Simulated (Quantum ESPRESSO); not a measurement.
## GaP: 7 runs along one coordinate

System: GaP (R-3m, 4 atoms in the cell).
Method: Kohn-Sham DFT of a periodic cell, PBEsol, GBRV 1.5 PBEsol, no spin polarisation (Quantum ESPRESSO 7.5).

The 7 runs differ only in the geometry, by an even scaling of the cell at fixed fractional positions. The structure derives from a Materials Project entry.

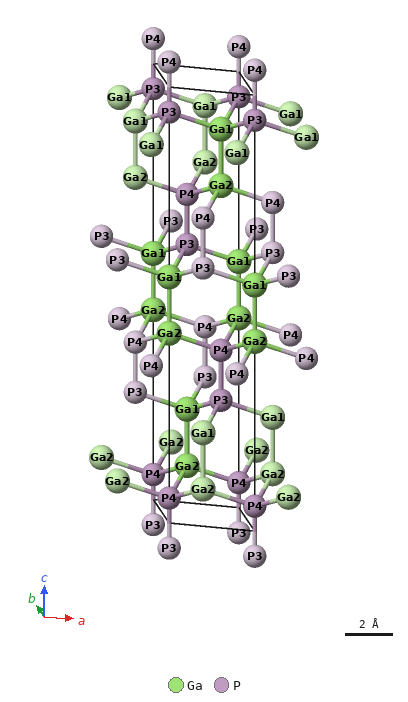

Figure 1. The structure of run 4 (ball-and-stick view of the cell 3 times as large as that of the calculation, set on its symmetry axes, seen slightly off an axis; neighbours outside the cell are drawn fainter; atoms are numbered from 1 in the order of the input). An atom can appear more than once, as a periodic image.

## Input of run 4
```
&CONTROL
  calculation = 'scf'
  prefix = 'pwscf'
  outdir = './tmp'
  pseudo_dir = './pseudo'
  tstress = .true.
  disk_io = 'nowf'
/
&SYSTEM
  ibrav = 0
  nat = 4
  ntyp = 2
  ecutwfc = 56
  ecutrho = 448
  nbnd = 33
  occupations = 'smearing'
  smearing = 'fd'
  degauss = 0.00367493
/
&ELECTRONS
  conv_thr = 8d-10
  electron_maxstep = 120
  mixing_beta = 0.5
/
ATOMIC_SPECIES
Ga    69.7230 ga_pbesol_v1.4.uspp.F.UPF
P     30.9738 p_pbesol_v1.5.uspp.F.UPF
CELL_PARAMETERS angstrom
   1.9430151755    1.1218003346    6.4308101003
  -1.9430151755    1.1218003346    6.4308101003
   0.0000000000   -2.2436006692    6.4308101003
ATOMIC_POSITIONS crystal
Ga     0.5646280000    0.5646280000    0.5646280000
Ga     0.4353720000    0.4353720000    0.4353720000
P      0.9426110000    0.9426110000    0.9426110000
P      0.0573890000    0.0573890000    0.0573890000
K_POINTS automatic
8 8 8 0 0 0
```

Command:
```bash
OMP_NUM_THREADS=1 mpirun -n 2 pw.x -nk 2 -in pw.in > pw.out
```

Lattice vectors (Å) and fractional positions of run 4:
```
   1.943015    1.121800    6.430810
  -1.943015    1.121800    6.430810
   0.000000   -2.243601    6.430810
Ga  0.564628  0.564628  0.564628
Ga  0.435372  0.435372  0.435372
P   0.942611  0.942611  0.942611
P   0.057389  0.057389  0.057389
```

Run 6 differs from it as follows:
```diff
-   1.9430151755    1.1218003346    6.4308101003
-  -1.9430151755    1.1218003346    6.4308101003
-   0.0000000000   -2.2436006692    6.4308101003
+   1.9685840968    1.1365625582    6.5154357273
+  -1.9685840968    1.1365625582    6.5154357273
+   0.0000000000   -2.2731251164    6.5154357273
```

## Results, with one run withheld

| run | volume per atom (Å³) | free energy per atom, from the lowest run given (meV) | pressure (GPa) | gap on the mesh (eV) |
| --- | --- | --- | --- | --- |
| 1 | 19.764 | 2.82 | 1.93 | 0.72 |
| 2 | 20.185 | 0.00 | 0.16 | 0.73 |
| 3 | 20.605 | 1.57 | −1.42 | 0.74 |
| 4 | 21.026 | 7.05 | −2.83 | 0.73 |
| 5 | 21.446 | 16.02 | −4.10 | 0.73 |
| 6 | 21.867 | ? | ? | ? |
| 7 | 22.287 | 42.93 | −6.20 | 0.70 |

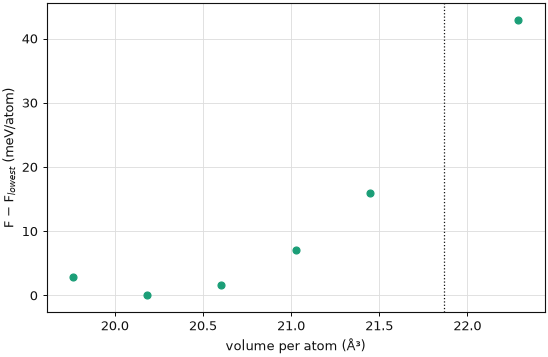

Figure 2. Free energy per atom of the runs given; the dotted line marks run 6.

What should run 6 give?

A cubic polynomial in V^(−2/3) (the Birch–Murnaghan form), fitted to the 6 runs given, misses them by at most 0.01 meV per atom. With x = V^(−2/3) − 0.13197 Å⁻², it reads F = 4.4346 − 3313.7 x + 6.1075e+05 x² + 1.2901e+06 x³ (meV per atom). At run 6 it gives 28.10 meV per atom, and the run itself gives 28.10. The slope of the fit gives a pressure −dF/dV of −5.15 GPa there, and the run prints −5.21 GPa. The two needn't agree exactly: the fit is approximate, and the printed stress carries an error of its own. The fit has its minimum at 20.237 Å³ per atom, where V d²F/dV² gives 79.3 GPa. Cell shape and fractional positions are held, so this is the stiffness under even scaling; the relaxed bulk modulus wasn't computed. The gap on the mesh lies between 0.70 eV (run 7) and 0.74 eV (run 3); run 6 has 0.71 eV. These are gaps of this functional on this mesh, which can miss the band edges; they aren't the measured gap.

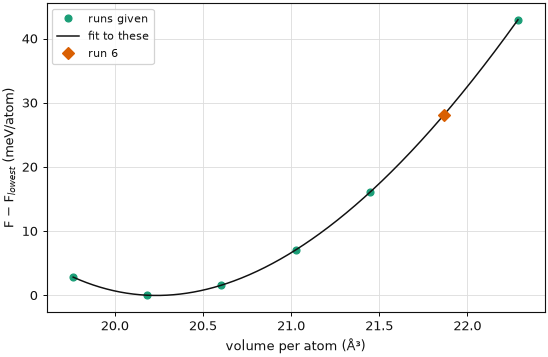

Figure 3. The fit and the withheld run.

## Some lines of the output (run 6)
```
[...]
     total energy              =    -860.24387456 Ry
     total energy              =    -861.01938815 Ry
     total energy              =    -860.98641581 Ry
     total energy              =    -861.01771597 Ry
     total energy              =    -861.01830478 Ry
     total energy              =    -861.01859676 Ry
     total energy              =    -861.01862943 Ry
     total energy              =    -861.01863078 Ry
     total energy              =    -861.01863080 Ry
     the Fermi energy is     7.3595 ev
!    total energy              =    -861.01863081 Ry
     The total energy is F=E-TS. E is the sum of the following terms:
     Computing stress (Cartesian axis) and pressure
          total   stress  (Ry/bohr**3)                   (kbar)     P=      -52.10
```

Cost: 7 timed runs behind this (PBEsol single point; inputs of 4 atoms) took 99 s to 1.8 min of wall time each (median 1.8 min), on 2 MPI ranks of AMD EPYC 9R45 (Zen 5). The hosts were shared with other jobs.
